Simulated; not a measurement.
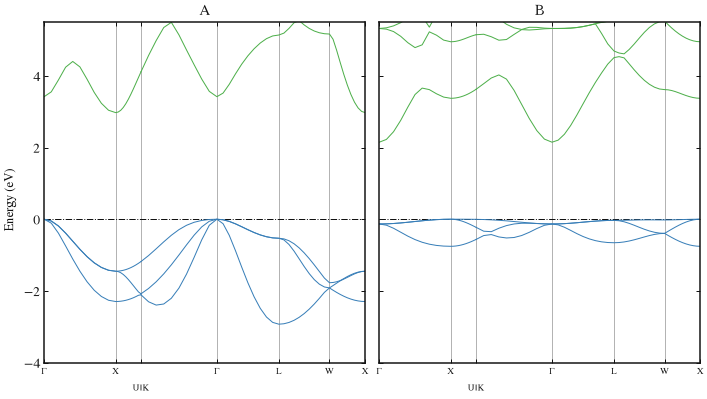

Band structures of two compounds with space group Fm-3m and 3 atoms in the cell that differ in one element, each in its own cell. Zero is the valence-band top, or the Fermi level for a metal. Method: DFT, PBE, plane waves, PAW, no spin polarisation.

Which panel is which compound? They are Li2Se and K2Se.

A is Li2Se; B is K2Se. Gaps along the path: Li2Se 2.97 eV (indirect), at 17.9 Å³ per atom; K2Se 2.15 eV (indirect), at 37.8 Å³ per atom. Going from Li to the heavier K narrows the gap by 0.83 eV.

Timing: of two timed runs behind this (PBE band structure), the shorter needed 1.8 s of wall time and the longer 2.2 s, on 2 threads of AMD EPYC 7R13 (Zen 3). Shared hosts; development build.
